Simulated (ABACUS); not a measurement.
## Energy of ZrC along an even scaling of the cell

System: ZrC (Fm-3m, 2 atoms in the cell).
Method: Kohn-Sham DFT of a periodic cell, PBE, PseudoDojo NC SR 0.4.1 PBE standard, no spin polarisation (ABACUS 3.10.1).

The 7 runs differ only in the geometry, by an even scaling of the cell at fixed fractional positions. The structure derives from an entry of the Crystallography Open Database.

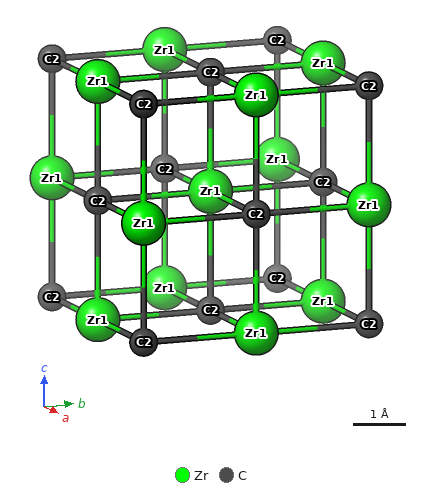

Figure 1. The structure of run 4 (ball-and-stick view of the cell 4 times as large as that of the calculation, set on its symmetry axes, seen slightly off an axis; atoms are numbered from 1 in the order of the input).

## Input file of run 4
```
INPUT_PARAMETERS
suffix              ZrC
calculation         scf
basis_type          lcao
pseudo_dir          ./
orbital_dir         ./
symmetry            1
dft_functional      pbe
ecutwfc             100
pseudo_rcut         10
nspin               1
nbands              12
ks_solver           genelpa
smearing_method     fd
smearing_sigma      0.00367493
scf_thr             1e-07
scf_nmax            100
mixing_type         broyden
mixing_beta         0.7
cal_force           1
cal_stress          1
out_mul             1
```

## File STRU of run 4
```
ATOMIC_SPECIES
Zr 91.2240 Zr.upf
C 12.0110 C.upf

NUMERICAL_ORBITAL
Zr_confined-atom_8au_3s2p2d1f.orb
C_confined-atom_6au_2s2p1d.orb

LATTICE_CONSTANT
1.8897261246

LATTICE_VECTORS
0.0000000000 2.3650000000 2.3650000000
2.3650000000 0.0000000000 2.3650000000
2.3650000000 2.3650000000 0.0000000000

ATOMIC_POSITIONS
Direct

Zr
0.0
1
0.5000000000 0.5000000000 0.5000000000 1 1 1

C
0.0
1
0.0000000000 0.0000000000 0.0000000000 1 1 1
```

## File KPT of run 4
```
K_POINTS
0
Gamma
10 10 10 0 0 0
```

Command:
```bash
OMP_NUM_THREADS=1 mpirun -np 4 abacus > log
```

Run 6 differs from it as follows:
```diff
-0.0000000000 2.3650000000 2.3650000000
-2.3650000000 0.0000000000 2.3650000000
-2.3650000000 2.3650000000 0.0000000000
+0.0000000000 2.3961219900 2.3961219900
+2.3961219900 0.0000000000 2.3961219900
+2.3961219900 2.3961219900 0.0000000000
```

## Results, with one run withheld

| run | volume per atom (Å³) | free energy per atom, from the lowest run given (meV) | pressure (GPa) |
| --- | --- | --- | --- |
| 1 | 12.434 | 23.40 | 12.42 |
| 2 | 12.699 | 7.45 | 7.00 |
| 3 | 12.963 | 0.00 | 2.10 |
| 4 | 13.228 | 0.25 | −2.32 |
| 5 | 13.493 | 7.42 | −6.31 |
| 6 | 13.757 | ? | ? |
| 7 | 14.022 | 39.97 | −13.17 |

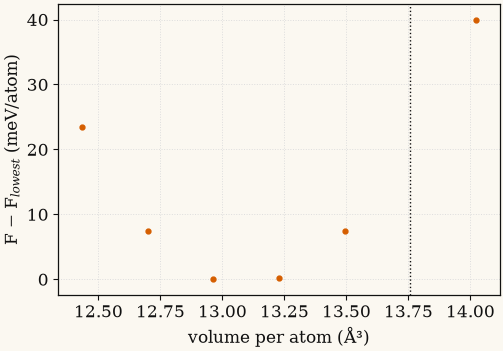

Figure 2. Free energy per atom of the runs given; the dotted line marks run 6.

What should run 6 give?

A cubic polynomial in V^(−2/3) (the Birch–Murnaghan form), fitted to the 6 runs given, misses them by at most 0.01 meV per atom. With x = V^(−2/3) − 0.17974 Å⁻², it reads F = −0.72127 − 418.12 x + 6.2069e+05 x² + 3037.7 x³ (meV per atom). At run 6 it gives 20.83 meV per atom, and the run itself gives 20.87. The slope of the fit gives a pressure −dF/dV of −9.91 GPa there, and the run prints −9.91 GPa. The fit has its minimum at 13.086 Å³ per atom, where V d²F/dV² gives 219 GPa: the bulk modulus at this level, since symmetry fixes the shape and the positions.

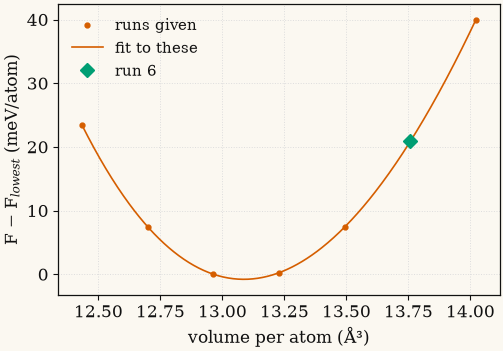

Figure 3. The fit and the withheld run.

## Some lines of the output (run 6)
```
[...]
 E_Fermi        1.0754311996         14.6319921209
 E_Fermi        1.0392931899         14.1403092748
 E_Fermi        1.0333250072         14.0591079835
 E_Fermi        1.0301062722         14.0153148474
 E_Fermi        1.0313006028         14.0315645484
 E_Fermi        1.0313337445         14.0320154645
 E_Fermi        1.0313657681         14.0324511688
 E_Fermi        1.0313620094         14.0324000288
 E_KS(sigma->0) -113.4056365805      -1542.9628428116
 E_Fermi        1.0313619522         14.0323992502
 final etot is -1542.9641945 eV
 EFERMI = 14.03239925 eV
 TOTAL-PRESSURE: -99.141546 KBAR
 !FINAL_ETOT_IS -1542.9641944597503880 eV
```

Notes: Points of doubt noted for this run: home made orbitals.

Wall time of the runs with 2 atoms in the input: PBE equation of state (6 runs), 5.4 to 7.7 s each; PBE single point, 7.1 s. They ran on 4 MPI ranks of Intel Xeon Platinum 8581C (Emerald Rapids). The times give a sense of scale, and aren't a controlled comparison. The hosts were shared with other jobs.
